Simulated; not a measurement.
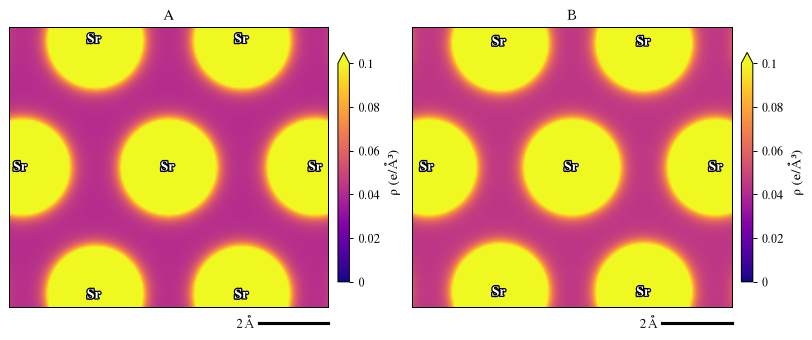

Sr. The valence charge density (pseudo) of two cells that differ in size, on the (001) plane of each (indices in the axes of the calculation cell), at one length scale and on one colour scale: A has 55.0 Å³ an atom and B 51.7.

Method: DFT PBE, scalar-relativistic, plane waves, PAW.

Question: What changes from the larger cell to the smaller?

Answer: From the larger cell to the smaller, the shortest Sr–Sr contact goes from 4.26 to 4.18 Å, and the density at its midpoint from 0.04 to 0.05 e/Å³; the pressure goes from 0.0 to 0.8 GPa.

Cost: of two timed runs behind this (inputs of 4 atoms), the shorter took 25 s of wall time and the longer 68 s, on one thread of Arm Neoverse V2. The hosts were shared, and the program was a development build.
